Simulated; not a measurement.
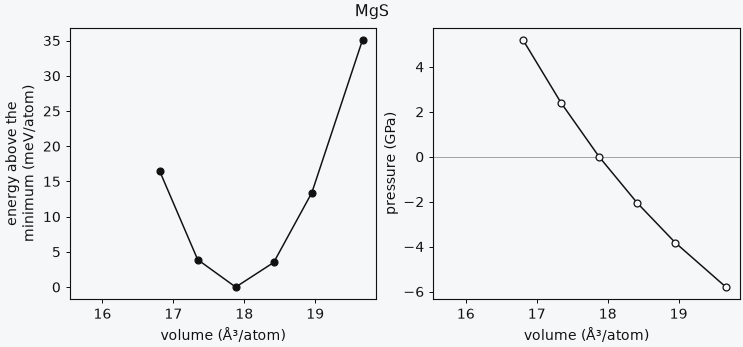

The plot gives the computed energy above the minimum and pressure against volume for MgS, space group Fm-3m (No. 225).

Cell as given: a = 3.698 Å, b = 3.698 Å, c = 3.698 Å, α = 60.00°, β = 60.00°, γ = 60.00°; 2 atoms.

Computed with an electronic-structure code: third-order Birch-Murnaghan fit to density functional energies at scaled volumes of the given relaxed cell, shape and atoms relaxed at each volume (as far as symmetry leaves them free); energies count from the fitted minimum; plane waves with PAW datasets, Γ-centred k mesh. Level: PBE, no spin polarisation.

- wave cutoff: 420 eV
- k mesh: 8×8×8
- occupations: Gaussian
- smearing width: 0.02 eV

The points at volume 15.734 Å³/atom and 16.270 Å³/atom are left out of the plot. What values does the calculation give there?

```tsv
volume (Å³/atom)	energy above the minimum (meV/atom)	pressure (GPa)
15.734	73.8	12.27
16.270	39.2	8.46
```

Wall time of the runs with 2 atoms in the input, where recorded: PBE single point (7 runs), 0.86 to 1.2 s each; PBE cell relaxation, 4.1 s. They ran on one thread of Arm Neoverse V1. The times give a sense of scale, and aren't a controlled comparison. The hosts were shared, and the program was a development build.
